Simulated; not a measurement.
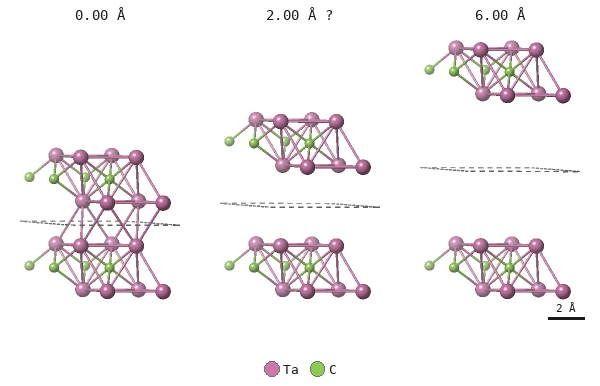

Energy scan for a crystal of Ta2C (P-3m1), in which the crystal is pulled apart rigidly along the normal of the (0 0 1) plane of the conventional cell, at a cut between a plane of Ta below and one of Ta above, 2.44 Å apart. One cut stands in each cell, which starts 9.9 Å high; nothing is relaxed, and the dashed outline marks the cut. The picture is a ball-and-stick view of the layers on both sides of the cut, seen from the side, nearly along the cut plane.

Method: DFT r2SCAN, scalar-relativistic, plane waves, PAW. (plane-wave cutoff 500 eV; k-point mesh 17 × 17 × 5; occupations gaussian; smearing width 0.15 eV; no spin polarisation). Energies (free energies at the smearing named) are counted from the relaxed crystal.

```
opening (Å)  ΔE per area (J/m²)
       0.00                0.00
       0.50                1.30
       1.00                3.30
       2.00                   ?
       3.00                6.12
       6.00                6.27
```

Question: One row is withheld. What is its energy?

Answer: A straight line between the two neighbours gives 4.71 J/m². A cubic through the four nearest rows (0.50, 1.00, 3.00, 6.00) gives, with Lagrange weights, (−0.5818)(1.30) + (1.2000)(3.30) + (0.4000)(6.12) + (−0.0182)(6.27) = 5.54 J/m². The calculation gives 5.53 J/m², so the cubic is 0.01 J/m² too high and the straight line 0.82 J/m² too low, as the curve bends downwards here.

The whole profile:

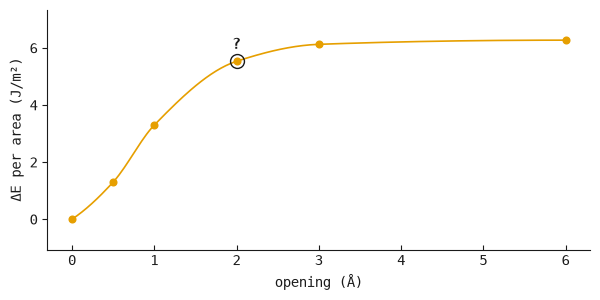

Run times: 6 of the runs behind this (r2SCAN single point; inputs of 6 atoms) took 45 to 99 s of wall time each (median 53 s), on 2 threads of Intel Xeon at 2.5 GHz (Skylake/Cascade Lake). Launch command: `dft run input.yaml --threads 2 --pin off --max-ram 5120MiB --backend cpu --events-out ev --progress --plain --runs-dir out`. The hosts were shared, so the times are rough. The program was a development build.
